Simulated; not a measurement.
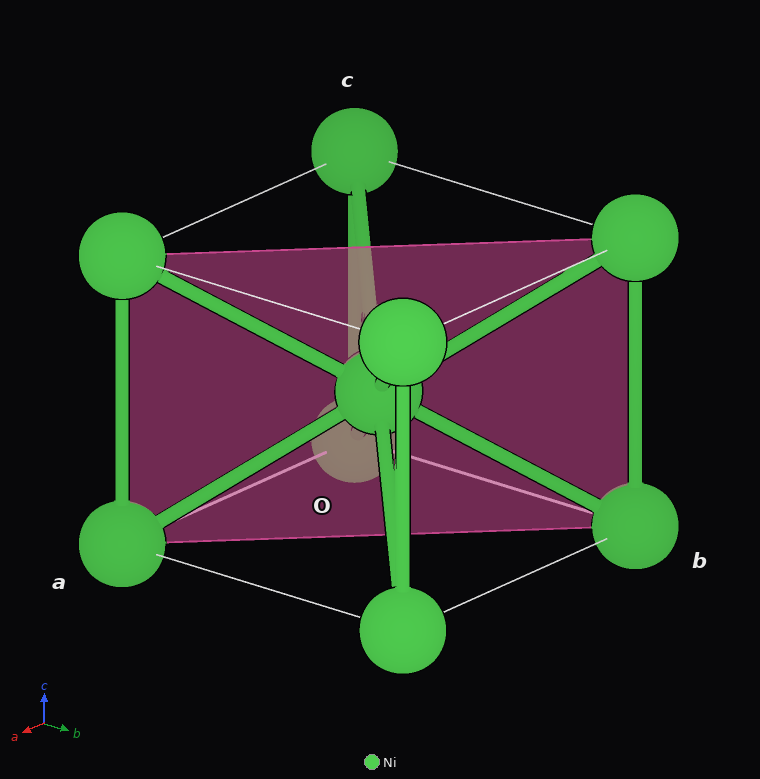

Crystal: Ni, coordinates from a relaxation with DFT r2SCAN, scalar-relativistic, plane waves, PAW; the starting structure was generated, so it need not be a known form of this composition. Every member of one family of equally spaced planes, hx + ky + lz = a whole number, that cuts the unit cell is shaded (one member passes through the origin O, touching the cell only at an edge or corner). All values are computed from the atomic coordinates in the standard setting (tolerance 0.002 Å).

a = 2.921 Å, b = 2.921 Å, c = 2.489 Å, α = 90.00°, β = 90.00°, γ = 90.00°.

### Index the planes.

(1 1 0); the opposite sign names the same planes. The member next to the origin meets the axes a at 1, b at 1, c never.

### What is the spacing?

d = 2.065 Å.

### Which atoms of the cell lie in these planes (within 0.03 Å)?

all 2 Ni.

### The space group is No. 139, I4/mmm. How many reflections hkl are equivalent to this one (itself included), and does it occur?

4 reflections are equivalent in the Laue class 4/mmm. The space group allows the reflection.

Timing: the r2SCAN cell relaxation behind this needed 4.3 min of wall time on one thread (processor not recorded). The command was `dft run input.yaml --threads 1 --pin off --max-ram 1331MiB --backend cpu --events-out ev --progress --plain --runs-dir out`. The program was a development build.
